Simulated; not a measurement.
System: Ni3Al, space group Pm-3m, 4 atoms in the cell.

```xyz
4
Lattice="3.5231 0.0000 0.0000 0.0000 3.5231 0.0000 0.0000 0.0000 3.5231" Properties=species:S:1:pos:R:3 pbc="T T T"
Ni    1.7615    1.7615    0.0000
Ni    1.7615    0.0000    1.7615
Ni    0.0000    1.7615    1.7615
Al    0.0000    0.0000    0.0000
```

Method: PBEsol, built-in PAW, collinear spin, ferromagnetic start, no spin-orbit coupling, 8×8×8 k mesh, 420 eV cutoff, Fermi-Dirac smearing of 0.05 eV.

What will the band structure look like? The path is Γ–X–M–Γ–R–X|M–R.

A metal: bands cross the Fermi level along this path. Bands cross the Fermi level on every line of the path. At M the nearest levels lie 0.45 eV below and 0.91 eV above the Fermi level.

The run ends ferromagnetic, with 0.66 μB a cell. The magnetic state is the one that this start led to; another may lie lower. The PAW data sets were made with another functional. The cell is a database's computed one.

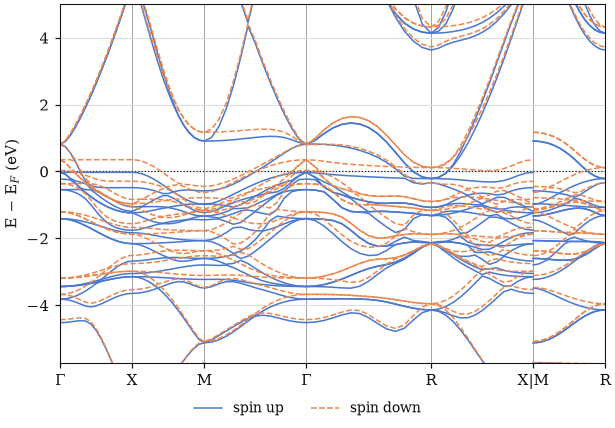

Band structure. Energies are counted from the Fermi level.

Run time: the PBEsol band structure behind this (4 atoms in its input) took 5.5 s of wall time on 2 threads of Intel Xeon Platinum 8488C (Sapphire Rapids), with a peak memory of 0.48 GiB. The host was shared with other jobs. The program was a development build.
